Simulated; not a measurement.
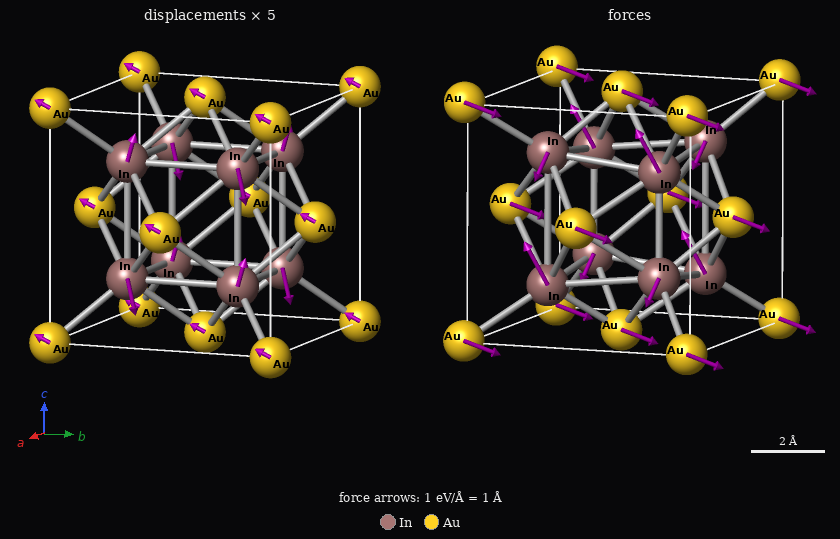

Left: a crystal of In₂Au (built on the In2Au-type type), with purple arrows for the displacements applied to it (without the part that the change of the cell carries along). Right: the displaced structure with the computed forces. Besides, the cell is strained by +1.9 % roughly along [2 −2 −3], +1.5 % roughly along [1 −1 1], −0.7 % roughly along [1 1 0] (volume +2.7 %). A ball-and-stick model of the conventional cell (4 times the calculation's cell), seen slightly off an axis. Lengths and directions refer to the drawn axes.

Level of theory: DFT r2SCAN, scalar-relativistic, plane waves, PAW. Set-up: plane-wave cutoff 500 eV; k-point mesh 10 × 10 × 10; occupations gaussian; smearing width 0.05 eV; no spin polarisation.

### Describe the distortion and the response.

Atoms are displaced by up to 0.22 Å (root mean square over those that move 0.17 Å) relative to the cell: Au 0.10 Å roughly along [1 −3 2]. No relaxation follows. Some distances before and after: In–In 3.282 → 2.962 to 3.712 Å, Au–In 2.843 → 2.639 to 3.035 Å. The space group (tolerance 0.01 Å) goes from Fm-3m (No. 225) to P1 (No. 1). The energy rises by 81.9 meV per atom. The pressure goes from 0.0 to 0.2 GPa. The principal stresses (compression positive) are 2.9 GPa along [1 −1 1], 1.0 GPa along [2 −1 −3], −3.3 GPa roughly along [1 1 0]. The largest force is 1.5 eV/Å, on an In atom. The forces mostly point back along the displacements (cosine −0.93).

Time and hardware: of two timed runs behind this (r2SCAN single point; inputs of 3 atoms), the shorter took 3.4 s of wall time and the longer 49 s, on 4 threads of Arm Neoverse V2. Launch command: `dft run input.yaml --threads 4 --pin off --max-ram 7168MiB --backend cpu --events-out ev --progress --plain --runs-dir out`. The hosts were shared, so the times are rough. The program was a development build.
